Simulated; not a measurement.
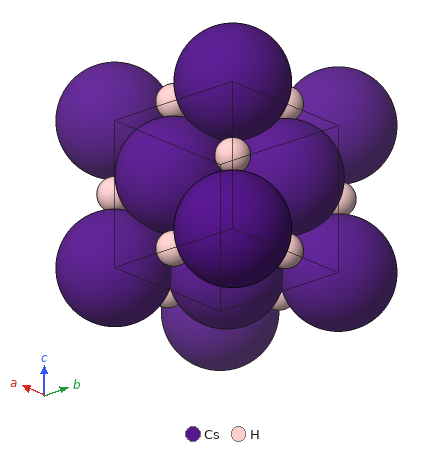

The crystal in a space-filling representation, seen from a general direction. Thin lines show the conventional unit cell, with boundary atoms drawn in all their periodic places. Cell: a = 6.513 Å, b = 6.513 Å, c = 6.513 Å, α = 90.00°, β = 90.00°, γ = 90.00°.

Its composition is CsH. Space group Fm-3m (No. 225), lattice face-centred cubic. It belongs to the family called rock salt (NaCl type). Cell content 4 Cs, 4 H; Z = 4. The neighbours of Cs are six H in an octahedral arrangement at about 3.3 Å. The coordination shell of H holds six Cs in an octahedral arrangement at about 3.3 Å.

Its origin is a structure as deposited in the Crystallography Open Database. It was relaxed with DFT PBEsol, scalar-relativistic, plane waves, PAW under a constraint or pressure on the cell, so some stress remains.

Time and hardware: the run behind this (2 atoms in its input) took 13 s on one thread (processor not recorded). The program was a development build.
